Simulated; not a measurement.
**Run report: Zr5N6, geometry relaxation (part 3 of 3)**

Continued. System: Zr5N6 (slab, 11 atoms in the cell). Method: DFT PBE, scalar-relativistic, plane waves, PAW, no spin polarisation; cutoff 420 eV, 12×12×1 k-mesh, Gaussian smearing of 0.1 eV. The structure derives from an entry of the Crystallography Open Database. It belongs to a series of runs on one base structure; here: (1 1 1) slab, atoms relaxed.

Geometry of the input (Å; fractional positions):
```
3.2489  0.0000  0.0000
-1.6245  2.8136  0.0000
0.0000  0.0000  28.2636
N  0.3333  0.6667  0.2654
Zr 0.6667  0.3333  0.3123
N  0.0000  0.0000  0.3592
Zr 0.3333  0.6667  0.4061
N  0.6667  0.3333  0.4531
Zr 0.0000  0.0000  0.5000
N  0.3333  0.6667  0.5469
Zr 0.6667  0.3333  0.5939
N  0.0000  0.0000  0.6408
Zr 0.3333  0.6667  0.6877
N  0.6667  0.3333  0.7346
```

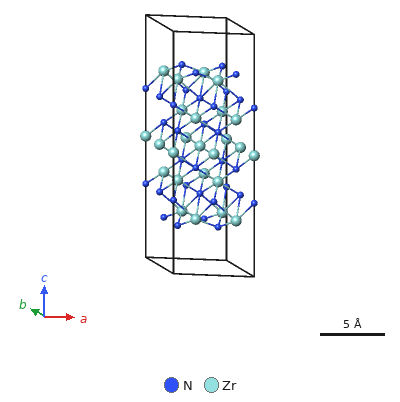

The geometry at step 5 of the log (ball-and-stick view of the 2 × 2 repeat of the cell, with the vacuum cut short, seen slightly off an axis).

Output, continued
```
  k-point 0: bands = ["-44.4092", "-44.3960", "-44.2285", "-43.2246", "-43.2246", "-22.9939", "-22.6953", "-22.2006", "-22.1349", "-22.1349", "-22.1283", "-22.1283", "-21.9827", "-21.9827", "-21.4623", "-21.4570", "-20.9858", "-20.9858", "-20.9858", "-20.9858", "-10.7551", "-10.0977", "-9.2195", "-8.8875", "-7.7370", "-7.7107", "-1.8005", "-0.5444", "-0.1674", "-0.1674", "0.4535", "0.4535", "0.9115", "1.2671", "1.2671", "1.5743", "1.5743", "1.7530", "2.4823", "2.6043", "2.6043", "2.9114", "3.1676", "3.1676", "5.3598", "5.3598", "5.3619", "6.3392", "6.3392", "6.5215", "7.3474", "7.3474", "7.3791", "8.1080", "8.1080", "8.2972"]
  k-point 1: bands = ["-44.4024", "-44.3899", "-44.2232", "-43.2179", "-43.2179", "-22.9700", "-22.6860", "-22.2520", "-22.1953", "-22.1502", "-22.1405", "-22.1371", "-22.0355", "-21.9915", "-21.4527", "-21.4488", "-21.0553", "-21.0552", "-20.9997", "-20.9997", "-10.6455", "-10.0231", "-9.1890", "-8.9178", "-7.7130", "-7.6990", "-1.6984", "-0.6149", "-0.1087", "-0.0473", "0.2641", "0.5038", "0.9051", "1.2733", "1.3355", "1.5174", "1.6307", "1.6410", "2.2617", "2.5203", "2.5866", "2.8391", "2.9820", "3.2442", "5.0985", "5.5759", "5.5764", "6.3036", "6.4790", "6.6249", "7.3013", "7.5103", "7.5214", "7.9606", "7.9813", "8.1243"]
  k-point 2: bands = ["-44.3835", "-44.3731", "-44.2089", "-43.1996", "-43.1996", "-22.9043", "-22.6682", "-22.4073", "-22.3589", "-22.1910", "-22.1739", "-22.1680", "-22.1392", "-22.0161", "-21.4348", "-21.4334", "-21.2329", "-21.2324", "-21.0375", "-21.0375", "-10.3610", "-9.8549", "-9.1328", "-9.0064", "-7.6335", "-7.6317", "-1.4093", "-0.6734", "-0.1622", "0.0236", "0.1979", "0.6087", "0.7699", "1.0351", "1.2824", "1.4215", "1.4838", "1.7544", "2.0589", "2.2997", "2.5714", "2.7464", "3.0409", "3.1583", "4.5877", "5.8685", "5.9904", "6.1313", "6.9819", "7.0982", "7.1557", "7.5030", "7.6629", "8.0991", "8.3039", "8.3219"]
  k-point 18: bands = ["-44.2917", "-44.2917", "-44.1404", "-43.1111", "-43.1111", "-22.8065", "-22.7897", "-22.7897", "-22.7320", "-22.5845", "-22.5845", "-22.3283", "-22.3283", "-22.2038", "-21.7796", "-21.7796", "-21.5411", "-21.5409", "-21.2738", "-21.2738", "-9.6698", "-9.6698", "-8.8723", "-8.8711", "-7.0833", "-7.0833", "-0.9084", "-0.5624", "-0.5624", "0.0732", "0.0732", "0.2512", "0.3390", "0.3390", "0.9806", "0.9954", "1.0191", "1.0191", "2.3575", "2.3583", "3.5566", "3.5566", "3.6387", "3.6388", "6.1263", "6.1263", "6.3781", "6.9210", "7.3945", "7.3945", "7.7404", "8.2327", "8.2327", "8.4112", "8.6591", "8.6591"]
--- Relaxed structure (8 steps of the walk, 8 accepted, 0 SCFs on fresh bases) ---
  F+E_penalty+E_count = -23239.74767700 eV   max|allowed force component| = 7.185e-3 eV/Å
  atoms:
    - { symbol: N, position: [0.33333333333333326, 0.6666666666666665, 0.27654509682227923] }
    - { symbol: Zr, position: [0.6666666666666667, 0.3333333333333333, 0.3038292153653427] }
    - { symbol: N, position: [-2.165997042238249e-18, -2.165997042239288e-18, 0.363099637878174] }
    - { symbol: Zr, position: [0.3333333333333333, 0.6666666666666665, 0.4057894861842974] }
    - { symbol: N, position: [0.6666666666666667, 0.3333333333333333, 0.4516642236540713] }
    - { symbol: Zr, position: [-1.523385787927316e-23, -1.5233849627569005e-23, 0.5000000273193426] }
    - { symbol: N, position: [0.3333333333333333, 0.6666666666666665, 0.5483357851031683] }
    - { symbol: Zr, position: [0.6666666666666667, 0.3333333333333333, 0.5942105249654832] }
    - { symbol: N, position: [2.165996931510274e-18, 2.1659969315092383e-18, 0.636900362320398] }
    - { symbol: Zr, position: [0.3333333333333333, 0.6666666666666665, 0.6961707594181524] }
    - { symbol: N, position: [0.6666666666666667, 0.3333333333333333, 0.7234548809692909] }
```

Trajectory as extended XYZ (Å, eV, eV/Å), 8 frames, from step=1 to step=8
```
11
Lattice="3.2489 0.0000 0.0000 -1.6245 2.8136 0.0000 0.0000 0.0000 28.2636" Properties=species:S:1:pos:R:3:forces:R:3 step=1 energy=-23236.03058
N     0.0000    1.8758    7.5000    0.0000   0.0000   4.8449
Zr    1.6245    0.9379    8.8264    0.0000   0.0000  -6.3134
N     0.0000    0.0000   10.1527    0.0000   0.0000   1.2652
Zr    0.0000    1.8758   11.4791    0.0000   0.0000   0.2751
N     1.6245    0.9379   12.8054    0.0000   0.0000  -0.1683
Zr    0.0000    0.0000   14.1318    0.0000   0.0000   0.0000
N     0.0000    1.8758   15.4582    0.0000   0.0000   0.1683
Zr    1.6245    0.9379   16.7845    0.0000   0.0000  -0.2751
N     0.0000    0.0000   18.1109    0.0000   0.0000  -1.2652
Zr    0.0000    1.8758   19.4373    0.0000   0.0000   6.3135
N     1.6245    0.9379   20.7636    0.0000   0.0000  -4.8449
11
Lattice="3.2489 0.0000 0.0000 -1.6245 2.8136 0.0000 0.0000 0.0000 28.2636" Properties=species:S:1:pos:R:3:forces:R:3 step=2 energy=-23239.16135
N     0.0000    1.8758    7.6861    0.0000   0.0000   1.8147
Zr    1.6245    0.9379    8.6313    0.0000   0.0000  -2.3793
N     0.0000    0.0000   10.1521    0.0000   0.0000   1.6915
Zr    0.0000    1.8758   11.4874    0.0000   0.0000  -1.0326
N     1.6245    0.9379   12.8011    0.0000   0.0000  -0.3407
Zr    0.0000    0.0000   14.1318    0.0000   0.0000   0.0000
N     0.0000    1.8758   15.4625    0.0000   0.0000   0.3407
Zr    1.6245    0.9379   16.7762    0.0000   0.0000   1.0326
N     0.0000    0.0000   18.1115    0.0000   0.0000  -1.6915
Zr    0.0000    1.8758   19.6323    0.0000   0.0000   2.3793
N     1.6245    0.9379   20.5776    0.0000   0.0000  -1.8147
11
Lattice="3.2489 0.0000 0.0000 -1.6245 2.8136 0.0000 0.0000 0.0000 28.2636" Properties=species:S:1:pos:R:3:forces:R:3 step=3 energy=-23239.56427
N     0.0000    1.8758    7.8807    0.0000   0.0000  -0.8193
Zr    1.6245    0.9379    8.5820    0.0000   0.0000   0.8692
N     0.0000    0.0000   10.3065    0.0000   0.0000  -1.2417
Zr    0.0000    1.8758   11.4221    0.0000   0.0000   1.4617
N     1.6245    0.9379   12.7356    0.0000   0.0000   0.1213
Zr    0.0000    0.0000   14.1318    0.0000   0.0000   0.0000
N     0.0000    1.8758   15.5280    0.0000   0.0000  -0.1213
Zr    1.6245    0.9379   16.8415    0.0000   0.0000  -1.4617
N     0.0000    0.0000   17.9571    0.0000   0.0000   1.2418
Zr    0.0000    1.8758   19.6816    0.0000   0.0000  -0.8692
N     1.6245    0.9379   20.3829    0.0000   0.0000   0.8193
11
Lattice="3.2489 0.0000 0.0000 -1.6245 2.8136 0.0000 0.0000 0.0000 28.2636" Properties=species:S:1:pos:R:3:forces:R:3 step=4 energy=-23239.73781
N     0.0000    1.8758    7.8166    0.0000   0.0000   0.0742
Zr    1.6245    0.9379    8.5924    0.0000   0.0000   0.0901
N     0.0000    0.0000   10.2853    0.0000   0.0000  -0.0649
Zr    0.0000    1.8758   11.4961    0.0000   0.0000  -0.2969
N     1.6245    0.9379   12.7823    0.0000   0.0000  -0.0605
Zr    0.0000    0.0000   14.1318    0.0000   0.0000   0.0000
N     0.0000    1.8758   15.4813    0.0000   0.0000   0.0605
Zr    1.6245    0.9379   16.7675    0.0000   0.0000   0.2968
N     0.0000    0.0000   17.9783    0.0000   0.0000   0.0649
Zr    0.0000    1.8758   19.6712    0.0000   0.0000  -0.0901
N     1.6245    0.9379   20.4470    0.0000   0.0000  -0.0742
11
Lattice="3.2489 0.0000 0.0000 -1.6245 2.8136 0.0000 0.0000 0.0000 28.2636" Properties=species:S:1:pos:R:3:forces:R:3 step=5 energy=-23239.73996
N     0.0000    1.8758    7.8105    0.0000   0.0000   0.0567
Zr    1.6245    0.9379    8.5855    0.0000   0.0000   0.0752
N     0.0000    0.0000   10.2733    0.0000   0.0000   0.0139
Zr    0.0000    1.8758   11.4888    0.0000   0.0000  -0.3641
N     1.6245    0.9379   12.7624    0.0000   0.0000   0.1287
Zr    0.0000    0.0000   14.1318    0.0000   0.0000   0.0000
N     0.0000    1.8758   15.5013    0.0000   0.0000  -0.1287
Zr    1.6245    0.9379   16.7749    0.0000   0.0000   0.3640
N     0.0000    0.0000   17.9903    0.0000   0.0000  -0.0140
Zr    0.0000    1.8758   19.6782    0.0000   0.0000  -0.0751
N     1.6245    0.9379   20.4531    0.0000   0.0000  -0.0566
11
Lattice="3.2489 0.0000 0.0000 -1.6245 2.8136 0.0000 0.0000 0.0000 28.2636" Properties=species:S:1:pos:R:3:forces:R:3 step=6 energy=-23239.74401
N     0.0000    1.8758    7.8267    0.0000   0.0000   0.0333
Zr    1.6245    0.9379    8.6032    0.0000   0.0000  -0.1959
N     0.0000    0.0000   10.2586    0.0000   0.0000   0.1096
Zr    0.0000    1.8758   11.4655    0.0000   0.0000   0.1025
N     1.6245    0.9379   12.7679    0.0000   0.0000  -0.0402
Zr    0.0000    0.0000   14.1318    0.0000   0.0000   0.0000
N     0.0000    1.8758   15.4957    0.0000   0.0000   0.0402
Zr    1.6245    0.9379   16.7981    0.0000   0.0000  -0.1024
N     0.0000    0.0000   18.0050    0.0000   0.0000  -0.1096
Zr    0.0000    1.8758   19.6604    0.0000   0.0000   0.1958
N     1.6245    0.9379   20.4370    0.0000   0.0000  -0.0334
11
Lattice="3.2489 0.0000 0.0000 -1.6245 2.8136 0.0000 0.0000 0.0000 28.2636" Properties=species:S:1:pos:R:3:forces:R:3 step=7 energy=-23239.74767
N     0.0000    1.8758    7.8162    0.0000   0.0000  -0.0066
Zr    1.6245    0.9379    8.5873    0.0000   0.0000   0.0026
N     0.0000    0.0000   10.2625    0.0000   0.0000   0.0050
Zr    0.0000    1.8758   11.4691    0.0000   0.0000   0.0019
N     1.6245    0.9379   12.7657    0.0000   0.0000  -0.0019
Zr    0.0000    0.0000   14.1318    0.0000   0.0000   0.0000
N     0.0000    1.8758   15.4980    0.0000   0.0000   0.0019
Zr    1.6245    0.9379   16.7945    0.0000   0.0000  -0.0019
N     0.0000    0.0000   18.0011    0.0000   0.0000  -0.0050
Zr    0.0000    1.8758   19.6763    0.0000   0.0000  -0.0026
N     1.6245    0.9379   20.4475    0.0000   0.0000   0.0066
11
Lattice="3.2489 0.0000 0.0000 -1.6245 2.8136 0.0000 0.0000 0.0000 28.2636" Properties=species:S:1:pos:R:3:forces:R:3 step=8 energy=-23239.74768
N     0.0000    1.8758    7.8162    0.0000   0.0000  -0.0072
Zr    1.6245    0.9379    8.5873    0.0000   0.0000   0.0048
N     0.0000    0.0000   10.2625    0.0000   0.0000   0.0034
Zr    0.0000    1.8758   11.4691    0.0000   0.0000   0.0023
N     1.6245    0.9379   12.7657    0.0000   0.0000  -0.0023
Zr    0.0000    0.0000   14.1318    0.0000   0.0000   0.0000
N     0.0000    1.8758   15.4980    0.0000   0.0000   0.0023
Zr    1.6245    0.9379   16.7945    0.0000   0.0000  -0.0023
N     0.0000    0.0000   18.0011    0.0000   0.0000  -0.0034
Zr    0.0000    1.8758   19.6763    0.0000   0.0000  -0.0048
N     1.6245    0.9379   20.4475    0.0000   0.0000   0.0072
```

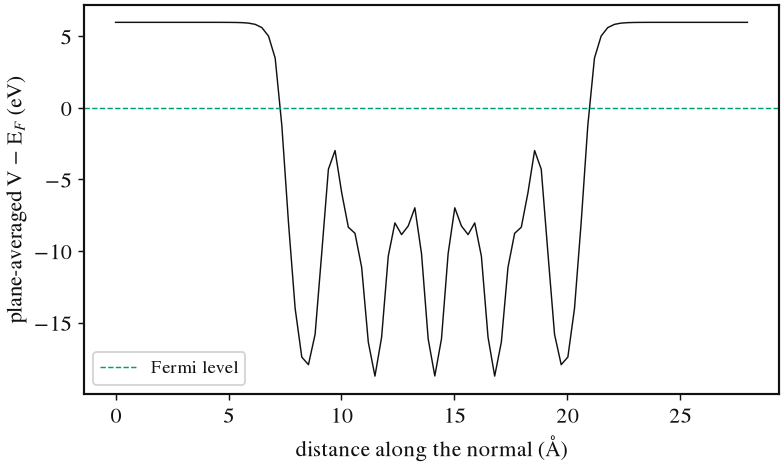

Plane average of the electrostatic potential energy of an electron across the cell, from the Fermi level. The vacuum level lies 5.96 eV above the Fermi level.

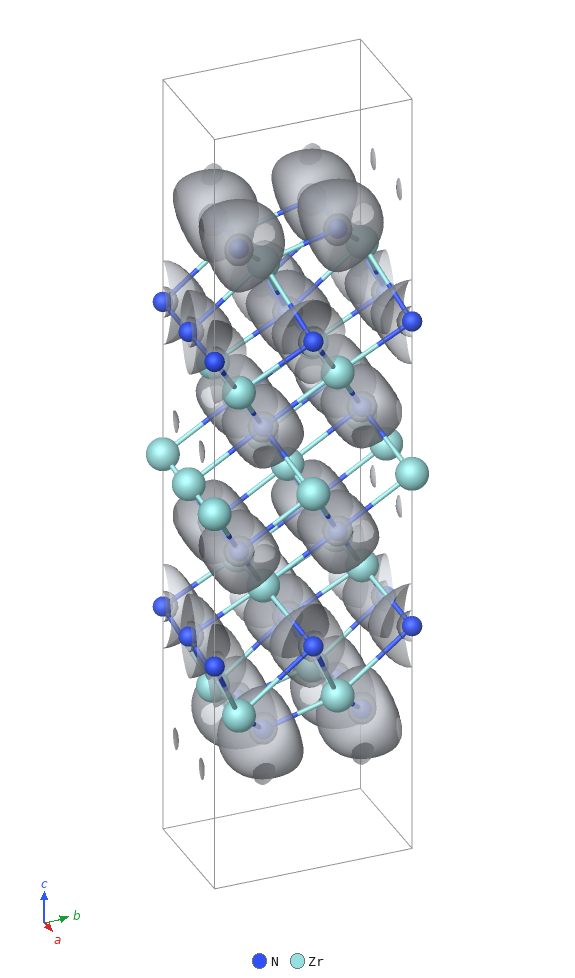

Isosurface of the electron localisation function at 0.6 (grey), seen slightly off an axis. Core shells and regions of very low density are left out. Sticks mark near contacts. Along the contacts the grid gives the following. Zr–N (2.03 Å): the ELF peaks at about 0.80 in the valence shell of N, 0.6 Å from its nucleus, and drops to about 0.30 between the two atoms (no shared pair; the contact is polar). Zr–N (2.23 Å): the ELF peaks at about 0.80 in the valence shell of N, 0.6 Å from its nucleus, and drops to about 0.20 between the two atoms; a polar contact without a shared pair, in a metal. The plotted fields are those of the smooth pseudo-waves, so they aren't physical inside the PAW spheres.

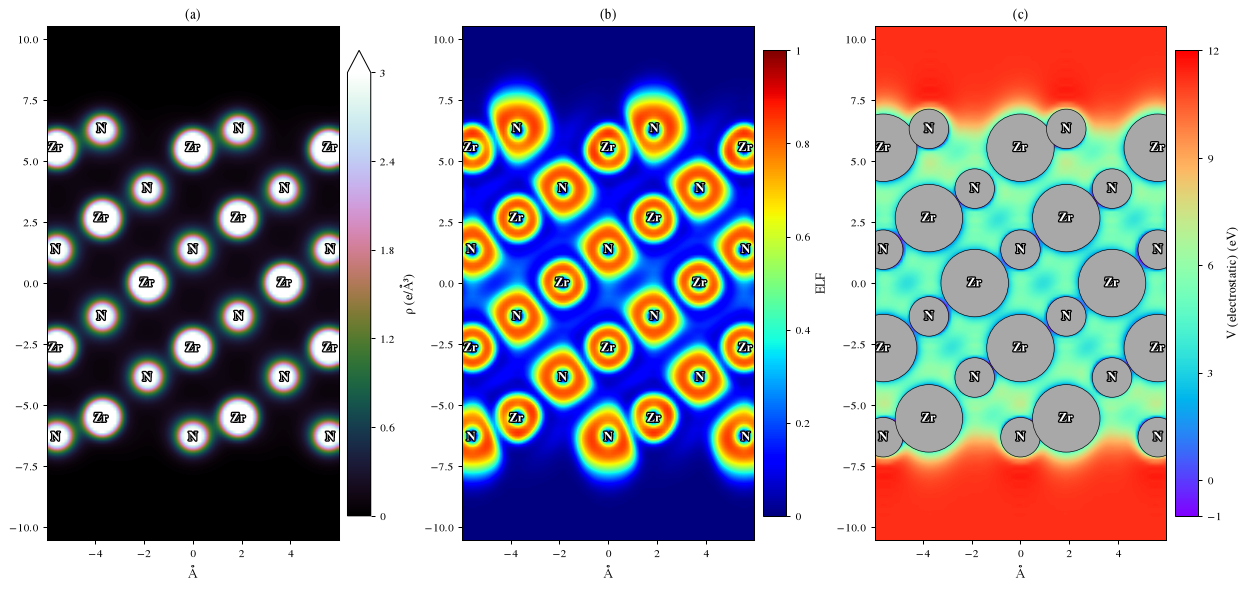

(a) valence charge density (pseudo); (b) ELF; (c) electrostatic potential energy of an electron on the (110) plane of the calculation cell, a cut from vacuum to vacuum. Grey discs, where drawn, cover atomic cores. Zr–N (2.03 Å): the density is about 0.87 e/Å³ at the midpoint; the ELF peaks at about 0.80 in the valence shell of N, 0.6 Å from its nucleus, and drops to about 0.30 between the two atoms; no shared pair; the contact is polar. Zr–N (2.23 Å): the density is about 0.54 e/Å³ at the midpoint; the ELF peaks at about 0.80 in the valence shell of N, 0.6 Å from its nucleus, and drops to about 0.20 between the two atoms (a polar contact without a shared pair, in a metal). Zr–N (2.28 Å): ρ at the midpoint is about 0.47 e/Å³; the ELF peaks at about 0.80 in the valence shell of N, 0.7 Å from its nucleus, and drops to about 0.15 between the two atoms; a polar contact without a shared pair, in a metal. Zr–N (2.32 Å): ρ is about 0.43 e/Å³ halfway; the ELF peaks at about 0.80 in the valence shell of N, 0.7 Å from its nucleus, and drops to about 0.15 between the two atoms; a polar contact without a shared pair, in a metal. The density dies away to nearly zero in the vacuum. The strong features right at Zr lie inside the PAW spheres (semicore, d or f shells) and say nothing about bonding.

Results in brief

| quantity | value |
| --- | --- |
| outcome | converged |
| electrons treated | 90 |
| free energy | −23239.7477 eV |
| work function, top face | 5.96 eV |
| work function, bottom face | 5.96 eV |
| Fermi energy | 5.248 eV |
| gap on the k-point mesh | none (metallic) |
| final volume | 258.36 Å³ |
| work function (upper face) | 5.96 eV |
| largest force (length of the vector) at the end | 0.007 eV/Å |
| hardware | 1 thread of Intel Xeon @ 2.90GHz (Ice Lake), 32 GiB of memory available, shared host |
| wall time | 4.4 min |
| peak memory | 0.64 GiB |

Remarks

The program warns: the exchange-correlation potential is rough where the density is thin.
